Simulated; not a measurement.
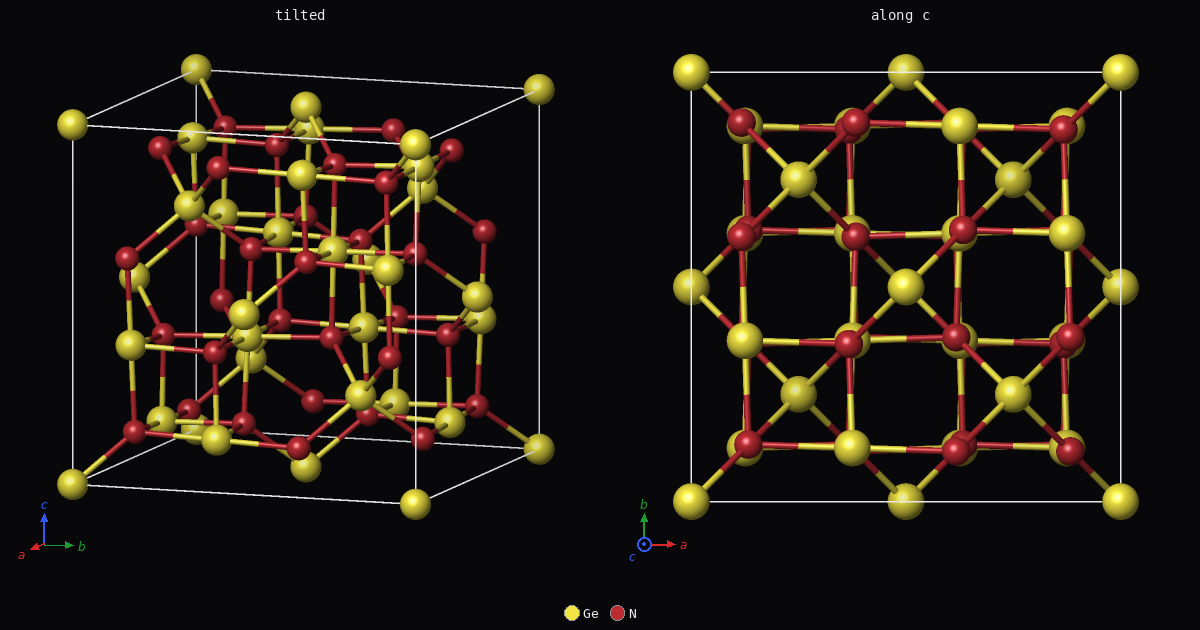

Crystal structure, ball-and-stick style, seen slightly off an axis and along the c axis. The lines enclose the conventional unit cell; boundary atoms appear with their images.

Ge₃N₄, space group Fd-3m (No. 227), a = 8.215 Å, b = 8.215 Å, c = 8.215 Å, α = 90.00°, β = 90.00°, γ = 90.00°. The model was built from a structure as deposited in the Crystallography Open Database. Earlier steps of the study may have refined or changed the cell and positions. A calculation with the program used it as input.

This one geometry was computed with an electronic-structure code (DFT, plane waves, PAW) at five levels of theory: r2SCAN, PBE, PBE0, PBE with spin-orbit coupling and HSE06. It was relaxed beforehand with r2SCAN.

Question: Which level gives the highest pressure at this volume, and what does that say about its equilibrium volume?

Answer: Highest: PBE (8.3 GPa) and PBE with spin-orbit coupling (8.3 GPa), which points to the largest equilibrium volume. Lowest, with the smallest volume: PBE0 (-2.5 GPa) and HSE06 (-2.3 GPa). Levels within 0.5 GPa of each other can't be told apart.

Question: How does the band gap change with the level of theory?

Answer: PBE with spin-orbit coupling: a gap of 2.23 eV, indirect; PBE: a gap of 2.26 eV, indirect; r2SCAN: a gap of 2.68 eV, indirect; HSE06: a gap of 3.44 eV, indirect; PBE0: a gap of 4.16 eV, indirect.

Question: Collect the results in a table.

Answer:
| level | cutoff (eV) | k-mesh of the run's cell | gap (eV) | pressure (GPa) |
| --- | --- | --- | --- | --- |
| r2SCAN | 500 | 6×6×6 | 2.68 | 0.0 |
| PBE | 420 | 6×6×6 | 2.26 | 8.3 |
| PBE0 | 420 | 4×4×4 | 4.16 | -2.5 |
| PBE with spin-orbit coupling | 420 | 6×6×6 | 2.23 | 8.3 |
| HSE06 | 420 | 4×4×4 | 3.44 | -2.3 |

Gaps are taken on the k-mesh, the band path or extra points of each run.

Timing: 5 timed runs behind this (inputs of 14 atoms) needed 21 s to 4.1 min of wall time each (median 52 s), on one NVIDIA H100 GPU, with one thread of AMD EPYC 7R13 (Zen 3). Of these: r2SCAN single point, 21 s; PBE band structure, 31 s; PBE0 single point, 3 min; HSE06 single point, 4.1 min. The times give a sense of scale, and aren't a controlled comparison. The hosts were shared, and the program was a development build.
